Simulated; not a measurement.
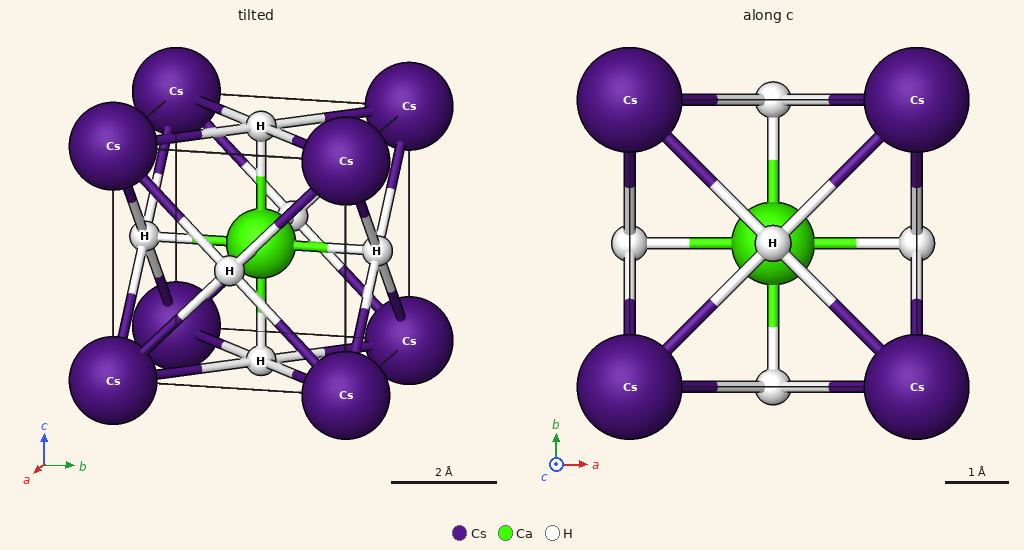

The crystal in a ball-and-stick representation, seen slightly off an axis and along the c axis. The wireframe shows the conventional unit cell.

Cell dimensions are a = 4.621 Å, b = 4.621 Å, c = 4.621 Å, α = 90.00°, β = 90.00°, γ = 90.00°.

The bonds drawn are Ca–H up to 2.79 Å, Cs–H up to 3.68 Å (cut-off distances).

### Read off the composition.

CsCaH3. The cell holds 1 Cs, 1 Ca, 3 H, counting shared atoms by their share.

### Give the space group.

Pm-3m (No. 221), with Cs on 1a, Ca on 1b and H on 3c.

### What structure family is shown?

Cubic perovskite.

### Give the coordination environment of Ca.

Six H in an octahedral arrangement at about 2.3 Å.

### Describe the connectivity.

The bonds build a three-dimensional framework.

Starting structure: a structure listed in the Materials Project. Earlier steps of the study may have refined or changed the cell and positions. It was the input of a calculation with the program.

Run time: a run of the PBEsol single point behind this (5 atoms in its input) took 0.94 s on 4 threads of AMD EPYC 9R45 (Zen 5), with a peak memory of 0.41 GiB. The host was shared, so the time is rough. The program was a development build.
